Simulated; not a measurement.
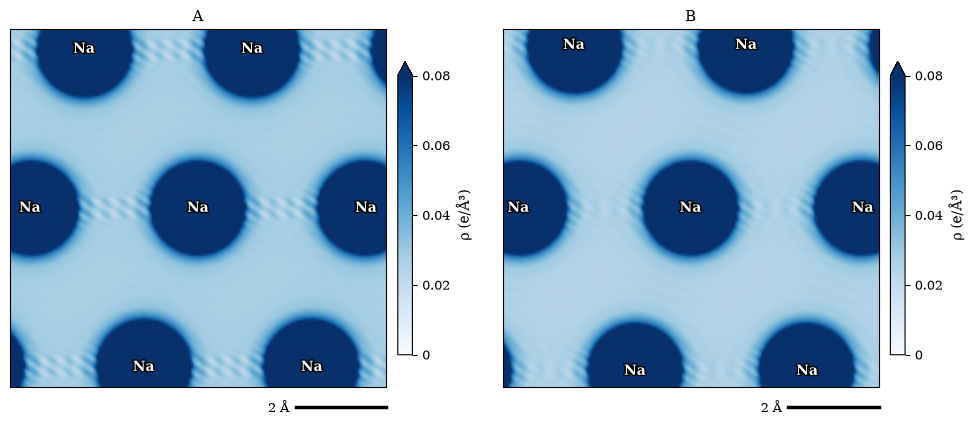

Na. The valence electron density of two cells that differ in size, on the (101̄) plane of each (indices in the axes of the calculation cell), at one length scale and on one colour scale: B has 42.9 Å³ an atom and A 39.9.

Space group I4/mmm; computed without spin polarisation.

All numbers below come from DFT PBE, scalar-relativistic, plane waves, PAW.

Core electrons are frozen (PAW), and the valence fields are smoothed inside the atomic spheres.

Question: What does the compression do to the bonding and the properties?

Answer: From the larger cell to the smaller, the shortest Na–Na contact goes from 3.82 to 3.73 Å, and the density at its midpoint from 0.02 to 0.03 e/Å³; the pressure goes from −0.9 to −0.5 GPa.

Of two timed runs behind this (PBE single point), the shorter took 4 s of wall time and the longer 4.1 s, on one thread of virtual AMD Turin (Zen 5). The hosts were shared, and the program was a development build.
